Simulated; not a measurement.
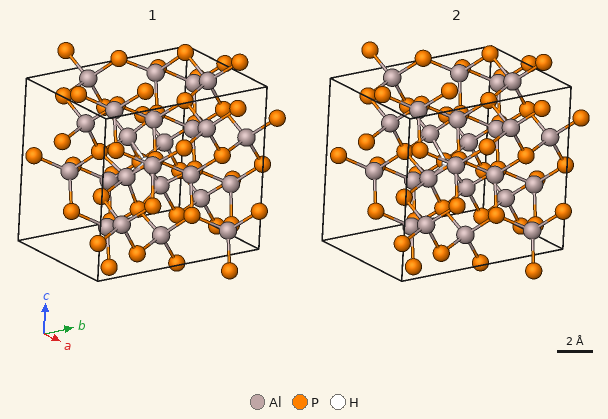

Two geometries of a defect cell of composition Al24P24H (cell charge −1), drawn at one scale. One is the start of a relaxation, the other its converged end. The picture is a ball-and-stick view of the cell of the calculation (origin shifted), seen slightly off an axis.

Theory: DFT PBE, scalar-relativistic, plane waves, PAW. (plane-wave cutoff 420 eV; k-point mesh 2 × 2 × 2; occupations gaussian; smearing width 0.01 eV; mesh shifted by (0.5, 0.5, 0.5); no spin polarisation; atoms relaxed in a fixed cell; force threshold 0.025 eV/Å; at most 45 steps)

Q: Which of the two is the end point?

A: Structure 1 is the relaxed one. Case: H interstitial, charge -1, atoms relaxed at the host's cell. The atom that moves furthest is the H atom (0.23 Å along [1 1 1]). Largest moves by element: H 0.23 Å, Al 0.23 Å, P 0.11 Å. The cell doesn't change. Among the contacts that change: Al–H 2.212 → 2.038 Å, Al–P 2.412 → 2.530 Å, Al–P 2.392 → 2.366 Å, Al–P 2.381 → 2.355 Å. Bond angles that change, for instance: Al–P–Al 104.6° → 91.4°, P–Al–P 107.7° → 101.5°, P–Al–P 107.1° → 100.9°. After 4 geometry steps the energy has fallen by 0.484 eV per cell of the calculation. Largest force component: 1 eV/Å at the start, 0.024 eV/Å at the end. Cost: 40 s on 4 threads of Intel(R) Xeon(R) 6975P-C (Granite Rapids), with other jobs on the host, peak memory 1.8 GiB.

Limits of the set-up: the cell is charged, on a uniform background, and energies carry no finite-size correction.
